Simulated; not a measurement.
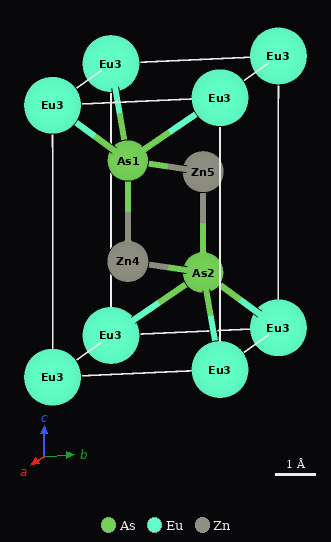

**Figure 1.** The structure (ball-and-stick view of the cell of the calculation, seen slightly off an axis; atoms are numbered from 1 in the order of the input). An atom can appear more than once, as a periodic image. Near neighbours in the periodic cell (some may lie outside the picture): As has 3 Eu at 3.08 Å and 4 Zn at 2.56 to 2.61 Å; Eu has 6 As at 3.08 Å; Zn has 4 As at 2.56 to 2.61 Å.

## EuZn2As2: single-point calculation (part 1 of 2)

The run: single-point calculation of EuZn2As2 (P-3m1, 5 atoms in the cell). Method and program: DFT r2SCAN, scalar-relativistic, plane waves, PAW, spin-polarised.

The structure derives from a Materials Project entry. Figures and captions count atoms from 1; the log counts them from 0 in places.

**Output**
```
Eu: projections on atomic orbitals take those of the free atom [Kr 4d10] 4f7 5s2 5p6 5d0 6s2, of charge +0.00 (hamiltonian.pseudopotentials.projection_atoms); the dataset's partial waves leave at most 1.0e-3 of an orbital's norm unspanned inside its sphere
Engine: dft, aarch64-unknown-linux-gnu
Pseudopotentials: kind: paw
Pseudopotential: As, paw, valence charge 15, recommended cutoff 500 eV (meta_gga), As.paw
Pseudopotential: Eu, paw, valence charge 17, recommended cutoff 500 eV (meta_gga), Eu.paw
Pseudopotential: Zn, paw, valence charge 12, recommended cutoff 500 eV (meta_gga), Zn.paw
Functional definition: r2SCAN
  parameter k0 = 0.174
  parameter k1 = 0.065
  parameter a1 = 4.9479
  exchange = r2scan_x(k0 = k0, k1 = k1, a1 = a1)
  correlation = r2scan_c
Crystal: 5 atoms, lattice volume = 110.259 Å³
Basis set: ecut = 500 eV, 2779 PW (Γ), exchange–correlation on 128×128×216 points (64 copies of the dense FFT grid, shifted against one another)
Bands: 47, of which v1, the nominal top of the filled ones, is band 36 counted from 1 (35 counted from 0)
Symmetry: 12 space group operations
Space group: P-3m1 (ITA 164), of the structure as read, at distance tolerance 4.8e-5 Å
Magnetic group: BNS 164.85 (UNI 1315), of the structure as read, at distance tolerance 4.8e-5 Å
k-points: 35 of 256
Non-local potential: As, projectors of the file, l = 0: 2, l = 1: 2, l = 2: 3, l = 3: 1
Non-local potential: Eu, projectors of the file, l = 0: 3, l = 1: 2, l = 2: 2, l = 3: 3
Non-local potential: Zn, projectors of the file, l = 0: 2, l = 1: 2, l = 2: 3, l = 3: 1
PAW form: soft (Blöchl's): semilocal exchange-correlation on the pseudo side does not see the compensation charge
PAW frozen core: As, regenerated for the run's functional (the file was generated under x = pbe(κ = 0.804, μ = 0.2195149727645171), c = pbe(β = 0.06672455060314922))
PAW frozen core: Eu, regenerated for the run's functional (the file was generated under x = pbe(κ = 0.804, μ = 0.2195149727645171), c = pbe(β = 0.06672455060314922))
PAW frozen core: Zn, regenerated for the run's functional (the file was generated under x = pbe(κ = 0.804, μ = 0.2195149727645171), c = pbe(β = 0.06672455060314922))
PAW one-centre angular grid: As, 590 points (default); XC on 160 Gauss nodes
PAW one-centre angular grid: Eu, 2702 points (default); XC on 160 Gauss nodes
PAW one-centre angular grid: Zn, 590 points (default); XC on 261 of its mesh's 2673 points in the sphere
Initial density: superposition of atomic densities (chi_scale 0.1, normalization cell)
Starting moments: Σ|m| = 7 μB on 1 of 5 sites
Initial wavefunctions: pseudopotential atomic-orbital guess
Functional: x = r2scan, c = r2scan; τ floored in thin density (d = 2e-4 eV/Å³)
SCF iter   1: F=—  HF=-25164.085018 eV  |F-HF|=—  |Δ(HF+E_count)|=         —  Δρ=3.65e-2 (↑3.65e-2 ↓2.23e-2)  dr2=4.08e0  dr2_τ=6.68e-3  dr2_m=5.20e-1  M=6.990 μB ∫|m|=7.136 μB  β_m=1.00  ethr=3.10e-3  ⟨swp⟩=6.4  Hψ=12634  notcnv=0  defer=1
Mixer restart at iter 1: flushing history
preconditioner: auto → Kerker (q_TF=auto, 2.535 Å⁻¹)  [metal: Δε(μ)=0.009 eV  Ē_g=11.186 eV  σ=0.050 eV  W_gap=0.10  n_scr=34 (ndim 8)  ℏωp=24.8 eV  f_vac=0.013  D(μ)=4.15/eV (n_scr^D=34)]
spin=Collinear: Kerker preconditioning applied to the charge; magnetization (m = ρ↑ − ρ↓) channel mixes plain (no charge-response kernel on spin).
SCF iter   2: F=—  HF=-25164.324913 eV  |F-HF|=—  |Δ(HF+E_count)|=   2.40e-1  Δρ=1.50e-2 (↑1.50e-2 ↓1.46e-2)  dr2=2.26e0  dr2_τ=8.13e-3  dr2_m=2.01e-3  M=6.972 μB ∫|m|=7.160 μB  β_m=1.00  ethr=3.10e-3  ⟨swp⟩=2.6  Hψ=6078  notcnv=0  defer=201  κ⁻¹=1.0e0(r=1)
SCF iter   3: F=—  HF=-25164.536367 eV  |F-HF|=—  |Δ(HF+E_count)|=   2.11e-1  Δρ=9.63e-3 (↑9.63e-3 ↓9.37e-3)  dr2=9.80e-1  dr2_τ=1.58e-3  dr2_m=1.31e-3  M=6.969 μB ∫|m|=7.182 μB  β_m=1.00  ethr=3.10e-3  ⟨swp⟩=2.6  Hψ=4586  notcnv=0  defer=204  κ⁻¹=1.9e-1(r=2)
SCF iter   4: F=—  HF=-25164.809140 eV  |F-HF|=—  |Δ(HF+E_count)|=   2.73e-1  Δρ=5.26e-3 (↑5.26e-3 ↓3.02e-3)  dr2=1.71e-1  dr2_τ=3.93e-4  dr2_m=3.50e-3  M=6.970 μB ∫|m|=7.201 μB  β_m=1.00  ethr=1.38e-3  ⟨swp⟩=3.1  Hψ=6198  notcnv=0  defer=326  κ⁻¹=1.5e-2(r=3)
SCF iter   5: F=—  HF=-25164.825437 eV  |F-HF|=—  |Δ(HF+E_count)|=   1.63e-2  Δρ=4.60e-3 (↑4.60e-3 ↓3.02e-3)  dr2=1.43e-1  dr2_τ=1.92e-4  dr2_m=1.67e-3  M=6.969 μB ∫|m|=7.191 μB  β_m=1.00  ethr=2.41e-4  ⟨swp⟩=2.4  Hψ=4089  notcnv=0  defer=326  κ⁻¹=8.8e-4(r=4)
SCF iter   6: F=—  HF=-25164.818411 eV  |F-HF|=—  |Δ(HF+E_count)|=   7.03e-3  Δρ=2.67e-3 (↑2.28e-3 ↓2.67e-3)  dr2=3.17e-2  dr2_τ=2.57e-4  dr2_m=3.70e-3  M=6.974 μB ∫|m|=7.151 μB  β_m=1.00  ethr=2.02e-4  ⟨swp⟩=3.7  Hψ=6772  notcnv=0  defer=326  κ⁻¹=3.7e-4(r=5)
SCF iter   7: F=—  HF=-25164.780828 eV  |F-HF|=—  |Δ(HF+E_count)|=   3.76e-2  Δρ=3.05e-3 (↑3.05e-3 ↓1.52e-3)  dr2=1.13e-2  dr2_τ=7.39e-5  dr2_m=1.29e-3  M=6.982 μB ∫|m|=7.146 μB  β_m=1.00  ethr=4.46e-5  ⟨swp⟩=3.5  Hψ=7120  notcnv=0  defer=316  κ⁻¹=1.3e-4(r=6)
SCF iter   8: F=—  HF=-25164.805713 eV  |F-HF|=—  |Δ(HF+E_count)|=   2.49e-2  Δρ=1.57e-3 (↑1.57e-3 ↓1.03e-3)  dr2=4.61e-3  dr2_τ=2.34e-5  dr2_m=2.05e-4  M=6.975 μB ∫|m|=7.153 μB  β_m=1.00  ethr=1.59e-5  ⟨swp⟩=2.3  Hψ=5952  notcnv=0  defer=316  κ⁻¹=9.1e-5(r=7)
SCF iter   9: F=—  HF=-25164.818319 eV  |F-HF|=—  |Δ(HF+E_count)|=   1.26e-2  Δρ=1.03e-3 (↑1.03e-3 ↓4.38e-4)  dr2=1.77e-3  dr2_τ=4.80e-6  dr2_m=2.49e-4  M=6.969 μB ∫|m|=7.151 μB  β_m=1.00  ethr=6.49e-6  ⟨swp⟩=2.1  Hψ=6322  notcnv=0  defer=316  κ⁻¹=7.4e-5(r=8)
SCF iter  10: F=—  HF=-25164.819851 eV  |F-HF|=—  |Δ(HF+E_count)|=   1.53e-3  Δρ=3.60e-4 (↑3.60e-4 ↓3.29e-4)  dr2=6.37e-4  dr2_τ=2.09e-6  dr2_m=1.44e-5  M=6.969 μB ∫|m|=7.149 μB  β_m=1.00  ethr=2.49e-6  ⟨swp⟩=2.1  Hψ=6296  notcnv=0  defer=315  κ⁻¹=9.2e-5(r=8)
SCF iter  11: F=—  HF=-25164.820049 eV  |F-HF|=—  |Δ(HF+E_count)|=   1.98e-4  Δρ=2.16e-4 (↑2.16e-4 ↓1.92e-4)  dr2=2.77e-4  dr2_τ=1.01e-6  dr2_m=7.64e-6  M=6.969 μB ∫|m|=7.145 μB  β_m=1.00  ethr=8.97e-7  ⟨swp⟩=2.0  Hψ=5794  notcnv=0  defer=315  κ⁻¹=3.8e-5(r=8)
SCF iter  12: F=—  HF=-25164.820071 eV  |F-HF|=—  |Δ(HF+E_count)|=   2.14e-5  Δρ=1.62e-4 (↑1.62e-4 ↓1.26e-4)  dr2=9.00e-5  dr2_τ=2.46e-7  dr2_m=2.57e-6  M=6.969 μB ∫|m|=7.147 μB  β_m=1.00  ethr=3.90e-7  ⟨swp⟩=2.0  Hψ=5945  notcnv=0  defer=315  κ⁻¹=7.2e-5(r=8)
SCF iter  13: F=—  HF=-25164.820044 eV  |F-HF|=—  |Δ(HF+E_count)|=   2.62e-5  Δρ=8.47e-5 (↑8.47e-5 ↓7.73e-5)  dr2=2.09e-5  dr2_τ=1.20e-7  dr2_m=7.03e-7  M=6.969 μB ∫|m|=7.149 μB  β_m=1.00  ethr=1.27e-7  ⟨swp⟩=2.0  Hψ=5707  notcnv=0  defer=315  κ⁻¹=3.5e-5(r=8)
SCF iter  14: F=—  HF=-25164.820054 eV  |F-HF|=—  |Δ(HF+E_count)|=   9.42e-6  Δρ=4.79e-5 (↑4.79e-5 ↓4.67e-5)  dr2=6.20e-6  dr2_τ=5.19e-8  dr2_m=1.06e-7  M=6.969 μB ∫|m|=7.149 μB  β_m=1.00  ethr=2.95e-8  ⟨swp⟩=2.2  Hψ=5420  notcnv=0  defer=315  κ⁻¹=4.5e-5(r=8)
SCF iter  15: F=—  HF=-25164.820062 eV  |F-HF|=—  |Δ(HF+E_count)|=   7.90e-6  Δρ=3.15e-5 (↑3.15e-5 ↓2.99e-5)  dr2=2.64e-6  dr2_τ=2.12e-8  dr2_m=2.26e-8  M=6.969 μB ∫|m|=7.148 μB  β_m=1.00  ethr=8.73e-9  ⟨swp⟩=2.0  Hψ=5609  notcnv=0  defer=315  κ⁻¹=9.0e-5(r=8)
SCF iter  16: F=—  HF=-25164.820066 eV  |F-HF|=—  |Δ(HF+E_count)|=   4.04e-6  Δρ=1.92e-5 (↑1.92e-5 ↓1.30e-5)  dr2=1.21e-6  dr2_τ=6.79e-9  dr2_m=4.40e-8  M=6.969 μB ∫|m|=7.148 μB  β_m=1.00  ethr=3.71e-9  ⟨swp⟩=2.3  Hψ=5973  notcnv=0  defer=315  κ⁻¹=5.6e-5(r=8)
SCF iter  17: F=—  HF=-25164.820066 eV  |F-HF|=—  |Δ(HF+E_count)|=   6.64e-7  Δρ=8.23e-6 (↑8.23e-6 ↓7.22e-6)  dr2=1.97e-7  dr2_τ=5.67e-10  dr2_m=3.20e-9  M=6.969 μB ∫|m|=7.148 μB  β_m=1.00  ethr=1.70e-9  ⟨swp⟩=2.0  Hψ=5778  notcnv=0  defer=315  κ⁻¹=1.6e-5(r=8)
SCF iter  18: F=—  HF=-25164.820066 eV  |F-HF|=—  |Δ(HF+E_count)|=   8.85e-8  Δρ=5.27e-6 (↑5.19e-6 ↓5.27e-6)  dr2=9.41e-8  dr2_τ=2.84e-10  dr2_m=2.75e-10  M=6.969 μB ∫|m|=7.148 μB  β_m=1.00  ethr=2.77e-10  ⟨swp⟩=2.0  Hψ=5778  notcnv=0  defer=315  κ⁻¹=1.3e-5(r=8)
SCF iter  19: F=—  HF=-25164.820067 eV  |F-HF|=—  |Δ(HF+E_count)|=   1.70e-7  Δρ=1.97e-6 (↑1.97e-6 ↓1.58e-6)  dr2=9.69e-9  dr2_τ=5.01e-11  dr2_m=4.43e-10  M=6.969 μB ∫|m|=7.148 μB  β_m=1.00  ethr=1.33e-10  ⟨swp⟩=2.0  Hψ=5779  notcnv=0  defer=315  κ⁻¹=3.2e-5(r=8)
SCF iter  20: F=-25164.820067 eV  HF=-25164.820067 eV  |F-HF|=7.74e-9  |Δ(HF+E_count)|=  2.04e-10  Δρ=3.79e-6 (↑3.79e-6 ↓1.33e-6)  dr2=1.88e-8  dr2_τ=2.80e-11  dr2_m=3.41e-9  M=6.969 μB ∫|m|=7.148 μB  ethr=1.37e-11  ⟨swp⟩=14.2  Hψ=23560  notcnv=0
SCF 1 converged in 20 iterations: F = -25164.820067 eV  dr2 = 1.88e-8
  greatest PAW one-centre occupation: 0.999 electrons in one spin orbital (limit 2), on the As atom at site 1 (counted from 0), in its partial waves of l = 2
```

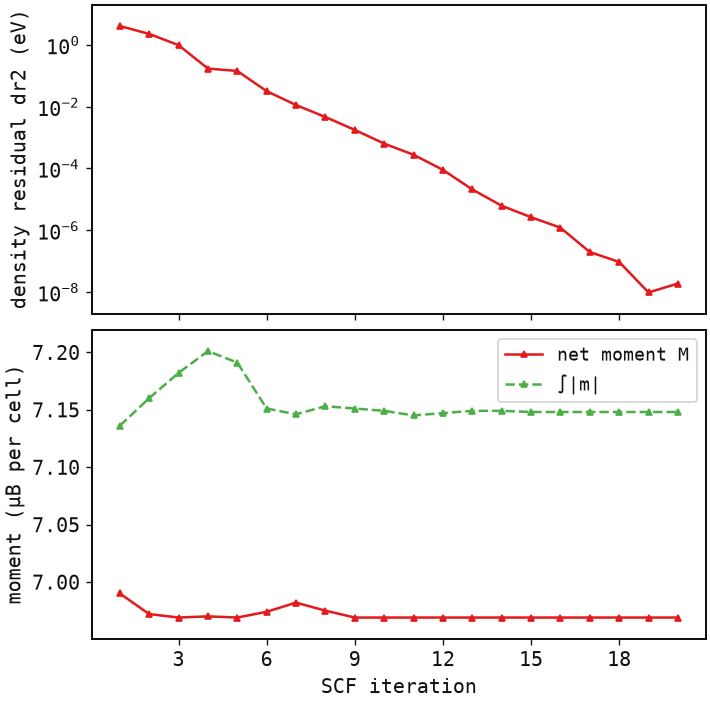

**Figure 2.** Convergence of the self-consistent field: density residual dr2 and magnetic moment against the SCF iteration. The residual falls almost steadily, with no more than small rises. The net moment stays at 7.0 μB per cell.

```
this state was not tested for a lower state beside it, because the mixer in use, unlike msr1, does not test its closes by its own steps (another_mixer; see scf.mixing.algorithm and scf.lower_state_search)
SCF converged after 20 iterations
Magnetization: 6.9688 μB (38.9844 up, 32.0156 down)
Absolute magnetization: 7.1491 μB (∫|ρ↑−ρ↓|, with the PAW one-centre terms)
Spin contamination: 0.0273 ħ² per cell (⟨S²⟩ above its minimum at these occupations)
Per-site moments (μB) at R_I (Å): [(-0.025828923380696468, 1.0546262765771002), (-0.025828923380696714, 1.0546262765771002), (6.829836503009082, 1.269757233211462), (-0.0028397147970627462, 1.0546262765771002), (-0.0028397147970625155, 1.0546262765771002)]
Free energy (F): -25164.820067 eV
Harris-Foulkes:  -25164.820067 eV  (|F-HF|=7.74e-9)
Internal energy: -25164.819223 eV  (E = F + TS)
E sigma→0 (E₀):  -25164.819645 eV
Entropy (-TS):   -0.000844 eV (-0.169 meV/atom)
Fermi energy:    10.736104 eV
--- Per-component energies (eV) ---
  E_band       = -417.577843
  E_kinetic    = 820.162014
  E_local      = -8825.000196  (includes V_loc(G=0)·N_el)
  E_nonlocal   = 367.729830
  E_hartree    = 4147.895109
  E_xc         = -568.443458
  E_vxc        = -502.727768  (∫ρ·V_xc dr)
  E_paw        = -13802.770342  (= ΣΔE_a)
  E_vpaw       = -601.160402  (= ΣTr[D̂ρ^β])
  E_aug_tail   = -0.000116  (compensation charges beyond the density's cutoff)
  E_vtau       = 27.633854  (kinetic-family band-sum trace: ∫τ·v_τ [+ j·A + Jᵃ·Aᵃ] dr)
  E_ewald      = -7301.392755
  E_core_change = -2.999309  (= ΣΔE_core)
  E_smearing   = -0.000844  (= −TS)
  E_closure    = -0.000000  (closes the sum)
  Σ components = -25164.820067   (vs F -25164.820067, Δ=0.00e0)
--- Forces (eV/Å), atoms counted from 1 ---
  atom   1  As    -0.00000000     0.00000000    -0.19782668
  atom   2  As     0.00000000    -0.00000000     0.19782668
  atom   3  Eu     0.00000000    -0.00000000     0.00000000
  atom   4  Zn     0.00000000     0.00000000     0.06109696
  atom   5  Zn    -0.00000000    -0.00000000    -0.06109696
  max |Σ_I F_I| component: 2.78e-17 eV/Å
```

Timing: the r2SCAN single point behind this (5 atoms in its input) took 30 s on 4 threads of Arm Neoverse V2, with a peak memory of 0.94 GiB. Launch command: `dft run input.yaml --threads 4 --pin off --max-ram 7168MiB --backend cpu --events-out ev --progress --plain --runs-dir out`. The host was shared, so the time is rough. The program was a development build.
